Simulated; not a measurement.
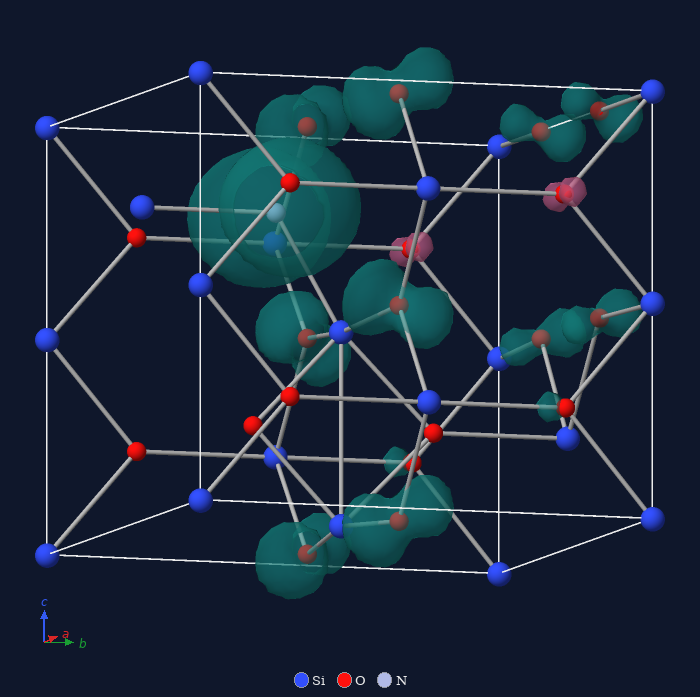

Si8NO14 (cell charge +2, with a compensating background) (cell with a defect). Isosurfaces of the magnetisation density (up minus down) at +0.02 (teal) and −0.02 e/Å³ (pink), seen at an oblique angle. Sticks mark near contacts.

PAW files of the earlier set (soft_1); spin-polarised.

The calculation used DFT PBE, scalar-relativistic, plane waves, PAW.

Core electrons are frozen (PAW), and the valence fields are smoothed inside the atomic spheres.

Q: Which atoms carry the moments, and with what signs?

A: The largest spin moments sit on N: +0.4 μB in one cell of 23 atoms: with much of the spin spread outside that site. The cell of the calculation (23 atoms) carries 0.8 μB of net spin moment.

The PBE relaxation behind this (23 atoms in its input) needed 49 s of wall time on 2 threads of Arm Neoverse V2, with a peak memory of 0.59 GiB. The host was shared, so the time is rough. The program was a development build.
